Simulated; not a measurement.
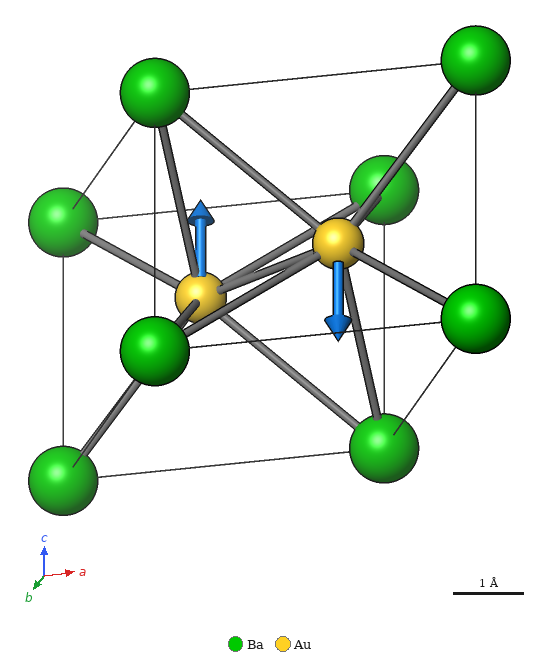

One vibrational mode of crystalline BaAu2 at the zone centre. Displacements are drawn as blue arrows; their common scale and sign are arbitrary. The picture is a ball-and-stick view of the cell of the calculation, seen from a free direction.

The calculation used DFT LDA, scalar-relativistic, plane waves, PAW.

Input
```yaml
crystal:
  lattice:
    - [4.7288611346, 0.0, 0.0]
    - [-2.3644305673, 4.0953138735, 0.0]
    - [0.0, 0.0, 4.047872461]
  atoms:
    - { symbol: Ba, position: [0.0, 0.0, 0.0] }
    - { symbol: Au, position: [0.3333333333, 0.6666666667, 0.5] }
    - { symbol: Au, position: [0.6666666667, 0.3333333333, 0.5] }
basis:
  ecutwfc: 420
kpoints:
  mp_grid: { grid: [12, 12, 10] }
hamiltonian:
  xc: lda
scf:
  occupations: { method: fermi_dirac, width: 0.15 }
output:
  eigenvalues: true
phonons:
  method: dfpt
  eigenvectors: true
```

Run as
```bash
dft run input.yaml --threads 1 --pin off --max-ram 3072MiB --backend cpu --events-out ev --progress --plain --runs-dir out
```

The frequencies depend somewhat on the k-mesh and the smearing.

Question: Give the symmetry, activity and frequency of this mode.

Answer: This is the B₁g mode at 48 cm⁻¹, the lowest optical level, silent by symmetry (neither infrared- nor Raman-active). The Ba atoms stay at rest; all motion is along c; atoms of one kind move against one another, with no net shift of their sublattice.

Cost: a run of the LDA phonon calculation behind this took 3.9 min on one thread of Arm Neoverse V2, with a peak memory of 1.7 GiB. The host was shared with other jobs. The program was a development build.
